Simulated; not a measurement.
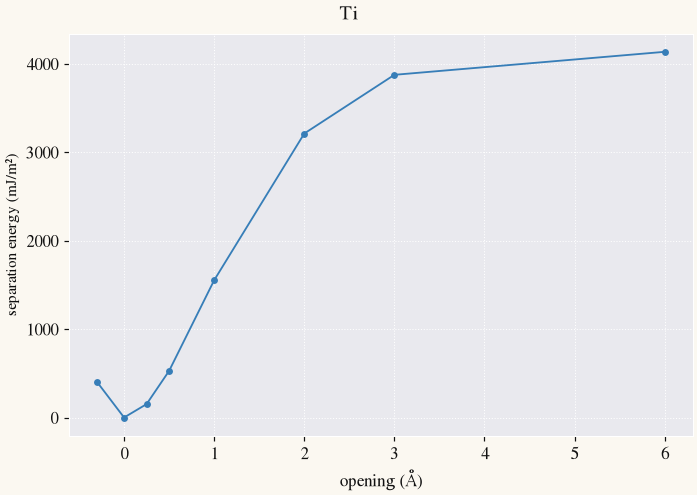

The figure shows the separation energy against opening for Ti, space group P6_3/mmc (No. 194).

Structure:
```yaml
crystal:
  lattice:
    - [-2.93846, 0.00000, 0.00000]
    - [-1.46923, -2.54478, 0.00000]
    - [0.00000, 0.00000, 13.95190]
  atoms:
    - { symbol: Ti, position: [0.33333, 0.33333, 0.91668] }
    - { symbol: Ti, position: [0.33333, 0.33333, 0.25002] }
    - { symbol: Ti, position: [0.33333, 0.33333, 0.58335] }
    - { symbol: Ti, position: [0.66667, 0.66667, 0.08335] }
    - { symbol: Ti, position: [0.66667, 0.66667, 0.41668] }
    - { symbol: Ti, position: [0.66667, 0.66667, 0.75002] }
```

Method: rigid opening of a crystal across a plane by lengthening cell vector c along the normal, one cut a cell, unrelaxed, by plane-wave density functional theory with PAW datasets, free energies less that of the undisturbed cell; scalar-relativistic. Level: PBE, no spin polarisation.

```csv
setting,value
wave cutoff,420 eV
k mesh,23×23×5
occupations,Gaussian
smearing width,0.15 eV
k shift,"(0, 0, 0) (mesh steps)"
start,relaxed
height of the cut,0 (fraction of cell vector c)
```

From this curve and the settings, what does the calculation give for the traction at the same points?

The traction goes from −31.45 GPa at opening −0.30 Å to 0.03 GPa at 6.00 Å, not monotonically, with a high of 21.24 GPa at 1.00 Å.

| opening (Å) | traction (GPa) |
| --- | --- |
| −0.30 | −31.45 |
| 0.00 | −0.04 |
| 0.25 | 11.31 |
| 0.50 | 18.01 |
| 1.00 | 21.24 |
| 2.00 | 10.75 |
| 3.00 | 3.61 |
| 6.00 | 0.03 |

Timing: 8 of the runs behind this (PBE single point; inputs of 6 atoms) took 12 to 38 s of wall time each (median 26 s), on 2 threads of Intel Xeon 6975P-C (Granite Rapids). Launch command: `dft run input.yaml --threads 2 --pin off --max-ram 5120MiB --backend cpu --events-out ev --progress --plain --runs-dir out`. The hosts were shared, and the program was a development build.
